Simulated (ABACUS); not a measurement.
Electronic-structure run of HgTe (part 1 of 2)

System: HgTe (F-43m, 2 atoms in the cell).
Method: Kohn-Sham DFT of a periodic cell, r2SCAN, SG15 ONCV 1.2 PBE, no spin polarisation (ABACUS 3.10.1).

The structure derives from an entry of the Crystallography Open Database. It belongs to a series of runs on one base structure; here: bands on the converged density.

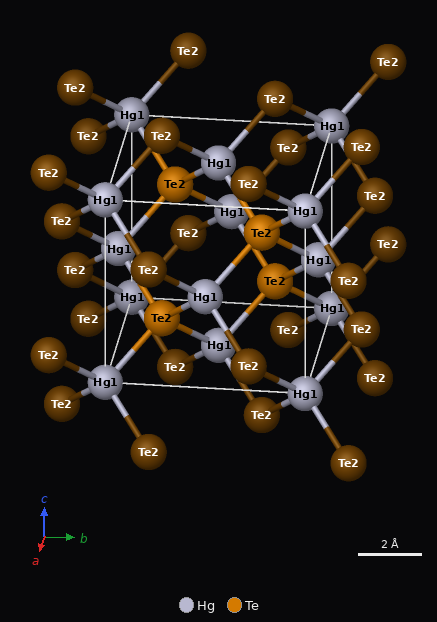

The structure (ball-and-stick view of the cell 4 times as large as that of the calculation, set on its symmetry axes, seen at an oblique angle; neighbours outside the cell are drawn fainter; atoms are numbered from 1 in the order of the input). An atom can appear more than once, as a periodic image. Near neighbours in the periodic cell (some may lie outside the picture): Hg has 4 Te at 2.78 Å; Te has 4 Hg at 2.78 Å.

## Summary

- outcome: converged
- space group (tolerance 0.01 Å): F-43m (216)
- electrons treated: 36
- hardware: 4 threads of Intel Xeon (Granite Rapids), 32 GiB of memory available, shared host

## Notes

Spin–orbit coupling is left out, which matters for Hg.

## Input
```
INPUT_PARAMETERS
suffix              HgTe
calculation         nscf
basis_type          pw
pseudo_dir          ./
symmetry            -1
dft_functional      MGGA_X_R2SCAN+MGGA_C_R2SCAN
ecutwfc             96.0
pseudo_rcut         7
nspin               1
nbands              28
ks_solver           dav
smearing_method     fd
smearing_sigma      0.00367493
scf_thr             1e-08
scf_nmax            100
mixing_type         broyden
mixing_beta         0.7
mixing_tau          1
init_chg            file
pw_diag_thr         1e-07
out_band            1
kpar                4
```

## File STRU
```
ATOMIC_SPECIES
Hg 200.5920 Hg_ONCV_PBE-1.2.upf
Te 127.6000 Te_ONCV_PBE-1.2.upf

LATTICE_CONSTANT
1.8897261246

LATTICE_VECTORS
0.0000000000 3.2145000000 3.2145000000
3.2145000000 0.0000000000 3.2145000000
3.2145000000 3.2145000000 0.0000000000

ATOMIC_POSITIONS
Direct

Hg
0.0
1
0.0000000000 0.0000000000 0.0000000000 1 1 1

Te
0.0
1
0.2500000000 0.2500000000 0.2500000000 1 1 1
```

## File KPT
```
K_POINTS
12
Line
0.00000000 0.00000000 0.00000000 10 // G
0.50000000 0.00000000 0.50000000 10 // X
0.50000000 0.25000000 0.75000000 10 // W
0.37500000 0.37500000 0.75000000 10 // K
0.00000000 0.00000000 0.00000000 10 // G
0.50000000 0.50000000 0.50000000 10 // L
0.62500000 0.25000000 0.62500000 10 // U
0.50000000 0.25000000 0.75000000 10 // W
0.50000000 0.50000000 0.50000000 10 // L
0.37500000 0.37500000 0.75000000 1 // K
0.62500000 0.25000000 0.62500000 10 // U
0.50000000 0.00000000 0.50000000 1 // X
```

Command:
```bash
OMP_NUM_THREADS=1 mpirun -np 4 abacus > log
```

## What the program printed
```
ABACUS v3.10.1

               Atomic-orbital Based Ab-initio Computation at UStc

 ------------------------------------------------------------------------------------

 READING GENERAL INFORMATION
                           global_out_dir = OUT.HgTe/
                           global_in_card = INPUT
                               pseudo_dir = ./
                              orbital_dir =
                                    DSIZE = 4
                                    GSIZE = 1

 READING UNITCELL INFORMATION
                                    ntype = 2
                  lattice constant (Bohr) = 1.88973
              lattice constant (Angstrom) = 1

 READING ATOM TYPE 1
                               atom label = Hg
                      L=0, number of zeta = 1
                      L=1, number of zeta = 1
                      L=2, number of zeta = 1
             number of atom for this type = 1

 READING ATOM TYPE 2
                               atom label = Te
                      L=0, number of zeta = 1
                      L=1, number of zeta = 1
                      L=2, number of zeta = 1
             number of atom for this type = 1

                        TOTAL ATOM NUMBER = 2
DIRECT COORDINATES
    atom                   x                   y                   z     mag                  vx                  vy                  vz
taud_Hg1            0.0000000000        0.0000000000        0.0000000000  0.0000        0.0000000000        0.0000000000        0.0000000000
taud_Te1            0.2500000000        0.2500000000        0.2500000000  0.0000        0.0000000000        0.0000000000        0.0000000000

                          Volume (Bohr^3) = 448.298
                             Volume (A^3) = 66.4308

 Lattice vectors: (Cartesian coordinate: in unit of a_0)
                   +0             +3.2145             +3.2145
              +3.2145                  +0             +3.2145
              +3.2145             +3.2145                  +0
 Reciprocal vectors: (Cartesian coordinate: in unit of 2 pi/a_0)
            -0.155545           +0.155545           +0.155545
            +0.155545           -0.155545           +0.155545
            +0.155545           +0.155545           -0.155545
 The esolver type has been set to : ksdft_pw

                PAO radial cut off (Bohr) = 7

 Read in pseudopotential file is Hg_ONCV_PBE-1.2.upf
                     pseudopotential type = NC
          exchange-correlation functional = PBE
                 nonlocal core correction = 0
                        valence electrons = 20
                                     lmax = 3
                           number of zeta = 0
                     number of projectors = 8
                           L of projector = 0
                           L of projector = 0
                           L of projector = 1
                           L of projector = 1
                           L of projector = 2
                           L of projector = 2
                           L of projector = 3
                           L of projector = 3
 XC functional updated to : MGGA_X_R2SCAN+MGGA_C_R2SCAN
          exchange-correlation functional = MGGA_X_R2SCAN+MGGA_C_R2SCAN
                PAO radial cut off (Bohr) = 7

 Read in pseudopotential file is Te_ONCV_PBE-1.2.upf
                     pseudopotential type = NC
          exchange-correlation functional = PBE
                 nonlocal core correction = 0
                        valence electrons = 16
                                     lmax = 2
                           number of zeta = 0
                     number of projectors = 6
                           L of projector = 0
                           L of projector = 0
                           L of projector = 1
                           L of projector = 1
                           L of projector = 2
                           L of projector = 2
 XC functional updated to : MGGA_X_R2SCAN+MGGA_C_R2SCAN
          exchange-correlation functional = MGGA_X_R2SCAN+MGGA_C_R2SCAN
     initial pseudo atomic orbital number = 0

 SETUP THE ELECTRONS NUMBER
            electron number of element Hg = 20
      total electron number of element Hg = 20
            electron number of element Te = 16
      total electron number of element Te = 16
            AUTOSET number of electrons:  = 36
                           occupied bands = 18
                                   NBANDS = 28
                                   NLOCAL = 18

%%%%%%%%%%%%%%%%%%%%%%%%%%%%%%%%%%%%%%%%%%%%%%%%%%%%%%%%%%%%%%%%%%%%%%%%%%%%%%%%%%%%%%%%%%%%%%%%%%%%%%%%%%
 Warning: the number of valence electrons in pseudopotential > 12 for Hg: [Xe] 4f14 5d10 6s2
 Warning: the number of valence electrons in pseudopotential > 6 for Te: [Kr] 4d10 5s2 5p4
 Pseudopotentials with additional electrons can yield (more) accurate outcomes, but may be less efficient.
 If you're confident that your chosen pseudopotential is appropriate, you can safely ignore this warning.
%%%%%%%%%%%%%%%%%%%%%%%%%%%%%%%%%%%%%%%%%%%%%%%%%%%%%%%%%%%%%%%%%%%%%%%%%%%%%%%%%%%%%%%%%%%%%%%%%%%%%%%%%%

 SETUP THE PLANE WAVE BASIS
 energy cutoff for charge/potential (unit:Ry) = 384
            fft grid for charge/potential = [ 54, 54, 54 ]
                        fft grid division = [ 1, 1, 1 ]
        big fft grid for charge/potential = [ 54, 54, 54 ]
                                     nbxx = 157464
                                     nrxx = 157464

 SETUP PLANE WAVES FOR CHARGE/POTENTIAL
                    number of plane waves = 57001
                         number of sticks = 1945

 PARALLEL PW FOR CHARGE/POTENTIAL
     PROC   COLUMNS(POT)             PW
        1           1945          57001
 --------------- sum -------------------
        1           1945          57001
                            number of |g| = 482
                                  max |g| = 34.7188
                                  min |g| = 0

----------- Double Check Mixing Parameters Begin ------------
mixing_type: broyden
mixing_beta: 0.7
mixing_gg0: 1
mixing_gg0_min: 0.1
mixing_ndim: 8
----------- Double Check Mixing Parameters End ------------

 SETUP K-POINTS
                                    nspin = 1
                                   nkstot = 102
K-POINTS DIRECT COORDINATES
 KPOINTS    DIRECT_X    DIRECT_Y    DIRECT_Z  WEIGHT
       1  0.00000000  0.00000000  0.00000000  1.0000
       2  0.05000000  0.00000000  0.05000000  1.0000
       3  0.10000000  0.00000000  0.10000000  1.0000
       4  0.15000000  0.00000000  0.15000000  1.0000
       5  0.20000000  0.00000000  0.20000000  1.0000
       6  0.25000000  0.00000000  0.25000000  1.0000
       7  0.30000000  0.00000000  0.30000000  1.0000
       8  0.35000000  0.00000000  0.35000000  1.0000
       9  0.40000000  0.00000000  0.40000000  1.0000
      10  0.45000000  0.00000000  0.45000000  1.0000
      11  0.50000000  0.00000000  0.50000000  1.0000
      12  0.50000000  0.02500000  0.52500000  1.0000
      13  0.50000000  0.05000000  0.55000000  1.0000
      14  0.50000000  0.07500000  0.57500000  1.0000
      15  0.50000000  0.10000000  0.60000000  1.0000
      16  0.50000000  0.12500000  0.62500000  1.0000
      17  0.50000000  0.15000000  0.65000000  1.0000
      18  0.50000000  0.17500000  0.67500000  1.0000
      19  0.50000000  0.20000000  0.70000000  1.0000
      20  0.50000000  0.22500000  0.72500000  1.0000
      21  0.50000000  0.25000000  0.75000000  1.0000
      22  0.48750000  0.26250000  0.75000000  1.0000
      23  0.47500000  0.27500000  0.75000000  1.0000
      24  0.46250000  0.28750000  0.75000000  1.0000
      25  0.45000000  0.30000000  0.75000000  1.0000
      26  0.43750000  0.31250000  0.75000000  1.0000
      27  0.42500000  0.32500000  0.75000000  1.0000
      28  0.41250000  0.33750000  0.75000000  1.0000
      29  0.40000000  0.35000000  0.75000000  1.0000
      30  0.38750000  0.36250000  0.75000000  1.0000
[... 72 further k points ...]

           k-point number in this process = 26
       minimum distributed K point number = 25

[... K-POINTS CARTESIAN COORDINATES: 26 rows ...]

[... K-POINTS DIRECT COORDINATES: 26 rows ...]

 SETUP PLANE WAVES FOR WAVE FUNCTIONS
     energy cutoff for wavefunc (unit:Ry) = 96
              fft grid for wave functions = [ 54, 54, 54 ]
                    number of plane waves = 8393
                         number of sticks = 547

 PARALLEL PW FOR WAVE FUNCTIONS
     PROC   COLUMNS(POT)             PW
        1            547           8393
 --------------- sum -------------------
        1            547           8393

 SETUP NONLOCAL PSEUDOPOTENTIALS IN PLANE WAVE BASIS
 Hg non-local projectors:
 projector 1 L=0
 projector 2 L=0
 projector 3 L=1
 projector 4 L=1
 projector 5 L=2
 projector 6 L=2
 projector 7 L=3
 projector 8 L=3
 Te non-local projectors:
 projector 1 L=0
 projector 2 L=0
 projector 3 L=1
 projector 4 L=1
 projector 5 L=2
 projector 6 L=2
      TOTAL NUMBER OF NONLOCAL PROJECTORS = 50

 Init Non-Local PseudoPotential table :
 Init Non-Local-Pseudopotential done.

                                     npwx = 7151

 -------------------------------------------
 NONSELF-CONSISTENT
 -------------------------------------------
                                 init_chg = file
 try to read charge from file
 Read in the charge density: OUT.HgTe//HgTe-CHARGE-DENSITY.restart
 try to read kinetic energy density from file
 Read in the kinetic energy density: OUT.HgTe//HgTe-TAU-DENSITY.restart

 PW ALGORITHM --------------- ION=   1  ELEC=   1--------------------------------

 k(1/102) Iter steps (avg)=14 threshold=1e-07
```
